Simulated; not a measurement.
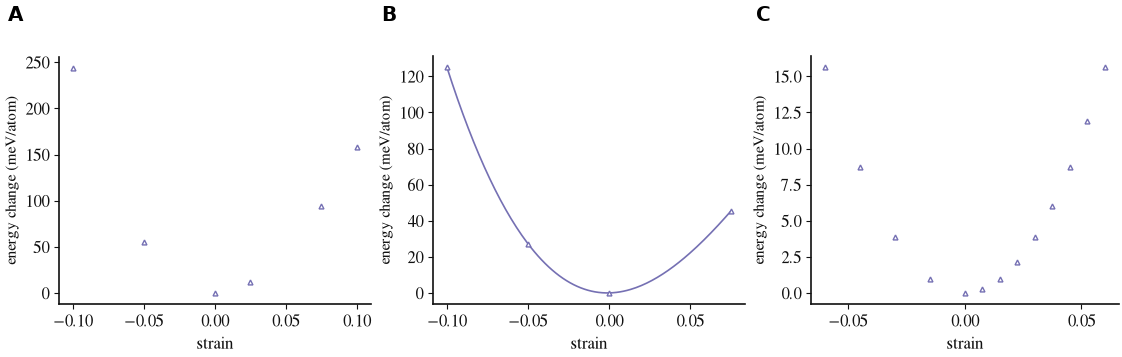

Each panel shows the energy change against strain for one of these solids: Cu, P6_3/mmc (No. 194), 11.3 Å³/atom, strain pattern [0, 1, 0, 0, 0, 0]; HfN, Fm-3m (No. 225), 11.5 Å³/atom, strain pattern [0, 0, 0, 1, 0, 0]; Rh, Fm-3m (No. 225), 13.5 Å³/atom, strain pattern [1, 0, 0, 0, 0, 0].

Method: homogeneous strain of a crystal along one Voigt pattern with engineering shear, fractional coordinates fixed, by plane-wave density functional theory with PAW datasets, free energies less that of the undisturbed cell, pressure positive in compression; scalar-relativistic. Level: PBEsol, no spin polarisation.

**Which panel belongs to which solid?**

A is Rh (energy change from 0 meV/atom to 244 meV/atom); B is Cu (energy change from 0 meV/atom to 125 meV/atom); C is HfN (energy change from 0.00 meV/atom to 15.63 meV/atom).

For HfN, limits of the calculation: no spin polarisation, a magnetic state may lie lower; reference crystal is not relaxed.

Cost: 19 of the runs behind this (PBEsol single point) needed 2.9 s to 2.5 min of wall time each (median 47 s), on one thread of Intel Xeon 6975P-C (Granite Rapids) or Intel Xeon at 2.5 GHz (Skylake/Cascade Lake). The hosts were shared with other jobs. The program was a development build.
